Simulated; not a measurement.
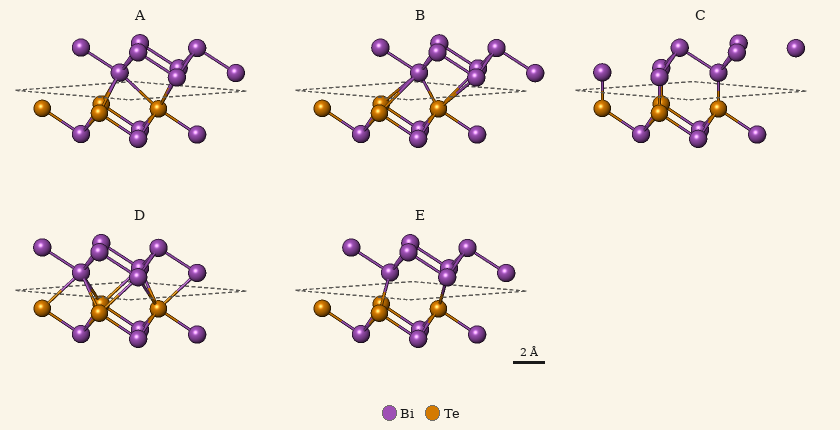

A scan of a crystal of Bi4Te3 (R-3m) along one coordinate. Style: ball-and-stick. Shown: the layers on both sides of the dashed plane, from the side, nearly along that plane.

Computed with an electronic-structure code, DFT PBEsol, scalar-relativistic, plane waves, PAW. Settings: plane-wave cutoff 420 eV; k-point mesh 9 × 9 × 3; occupations gaussian; smearing width 0.03 eV; no spin polarisation. Energies (free energies at the smearing named) are counted from the relaxed crystal.

Which coordinate changes from frame to frame?

Answer. The crystal above a cut along the (0 0 1) plane of the conventional cell (between a plane of Te below and one of Bi above, 2.41 Å apart) is slid rigidly by fractions of an in-plane lattice vector 7.69 Å long (a generalised stacking fault). In the frames the slip is 0.00 (A), 0.167 (B), 0.333 (C), 0.667 (D), 0.917 (E). One cut stands in each cell, which starts 13.8 Å high; nothing is relaxed, and the dashed outline marks the cut. Their energies are 0 mJ/m², 722 mJ/m², 2258 mJ/m², 225 mJ/m², 75 mJ/m².

Run times: 12 of the runs behind this (PBEsol single point; inputs of 7 atoms) took 20 to 38 s of wall time each (median 28 s), on 2 threads of Intel Xeon 6975P-C (Granite Rapids). The hosts were shared, and the program was a development build.
